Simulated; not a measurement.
# Ni10O (slab): what the fields show

Input

```
crystal:
  lattice:
    - [3.4781861089, 0.0, 0.0]
    - [0.0, 3.4781861089, 0.0]
    - [0.0, 0.0, 25.9563722178]
  atoms:
    - { symbol: Ni, position: [0.0, 0.5, 0.3274725732], spin: 0.84 }
    - { symbol: Ni, position: [0.5, 0.0, 0.3274725732], spin: 0.84 }
    - { symbol: Ni, position: [0.5, 0.5, 0.394473194], spin: 0.74 }
    - { symbol: Ni, position: [0.0, 0.0, 0.394473194], spin: 0.74 }
    - { symbol: Ni, position: [0.0, 0.5, 0.4621740688], spin: 0.74 }
    - { symbol: Ni, position: [0.5, 0.0, 0.4621740688], spin: 0.74 }
    - { symbol: Ni, position: [0.5, 0.5, 0.5299925552], spin: 0.74 }
    - { symbol: Ni, position: [0.0, 0.0, 0.5299925552], spin: 0.74 }
    - { symbol: Ni, position: [0.0, 0.5, 0.5958274598], spin: 0.83 }
    - { symbol: Ni, position: [0.5, 0.0, 0.5958274598], spin: 0.83 }
    - { symbol: O, position: [0.5, 0.0, 0.6690272115], spin: 2.0 }
basis:
  ecutwfc: 420
kpoints:
  mp_grid: { grid: [8, 8, 1] }
hamiltonian:
  xc: pbe
  dispersion: d3bj
scf:
  occupations: { method: gaussian, width: 0.1 }
output:
  forces: true
  eigenvalues: true
  populations: true
  write_density: true
  write_potential: true
  elf: true
  volumetric_format: npy
magnetization:
  spin_polarized: true
relax:
  adjacent_minimum: "off"
  f_tol: 0.03
  max_steps: 70
  constraints: [{ sites: [0, 1, 2, 3] }]
efield:
  axis: 3
  dipole_correction: true
```

Run with:

```sh
dft run input.yaml --threads 4 --pin off --max-ram 10240MiB --backend cpu --events-out ev --progress --plain --runs-dir out
```

The fields are those of the relaxed geometry.

Spin-polarised.

Method: DFT PBE+D3(BJ), scalar-relativistic, plane waves, PAW.

In a PAW calculation such maps are meaningful between the atoms, not at the nuclei.

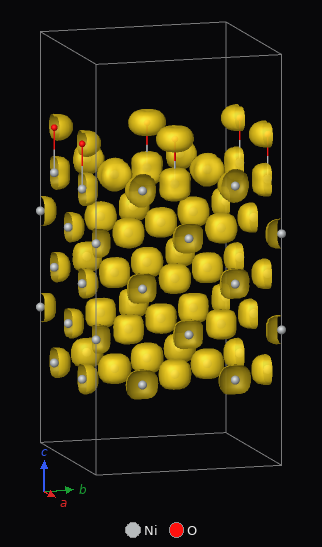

Figure 1. Isosurface of the spin density at +0.2 e/Å³ (yellow), seen slightly off an axis. Sticks mark near contacts.

**Which atoms carry the moments, and with what signs?**

The largest spin moments sit on Ni: +0.7 μB (×10); O: +0.5 μB in one cell of 11 atoms: parallel main moments (a ferromagnetic arrangement) in this solution. The cell of the calculation (11 atoms) carries 7.6 μB of net spin moment.

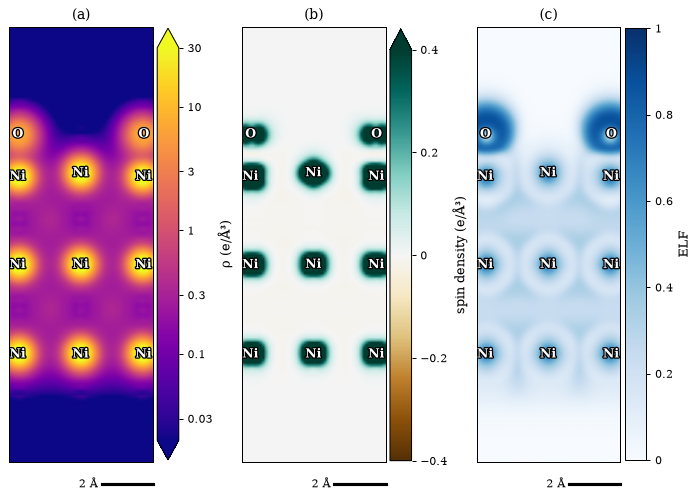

Figure 2. (a) valence charge density (pseudo); (b) spin density (up minus down); (c) ELF on the (110) plane of the calculation cell, a cut from vacuum to vacuum.

**What does the map show?**

The plane passes through Ni and O nuclei.
Ni–O (1.64 Å): the density is about 1.5 e/Å³ at the midpoint; the ELF peaks at about 0.75 in the valence shell of O, 0.5 Å from its nucleus, and is about 0.35 at the midpoint.
The density dies away to nearly zero in the vacuum.
The features right at Ni lie inside the PAW spheres, where the map follows smoothed inner orbitals and isn't to be read closely.

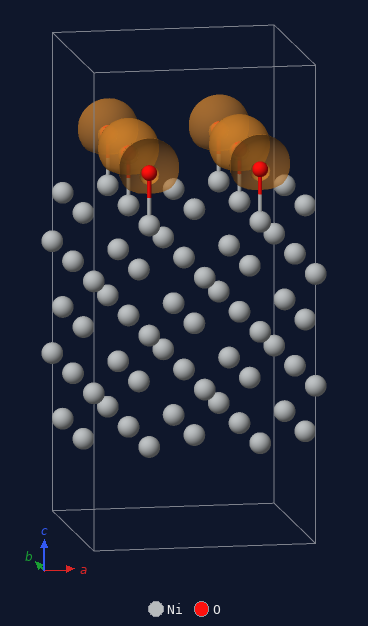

Figure 3. Isosurface of the ELF at 0.65 (orange), seen slightly off an axis. Core shells and regions of very low density are left out. Sticks mark near contacts.

**Where are the electrons localised?**

At this value the surface marks out one region wrapped around O (its valence shell), counted in one cell of 11 atoms. Counts are for one cell; the picture repeats the cell along the surface.

**Does the calculation make it a metal, or give it a gap?**

It is gapless in this calculation (a metal or semimetal).

The PBE+D3(BJ) relaxation behind this (11 atoms in its input) took 4 min on 4 threads of Intel Xeon Platinum 8488C (Sapphire Rapids), with a peak memory of 1.8 GiB. The host was shared with other jobs. The program was a development build.
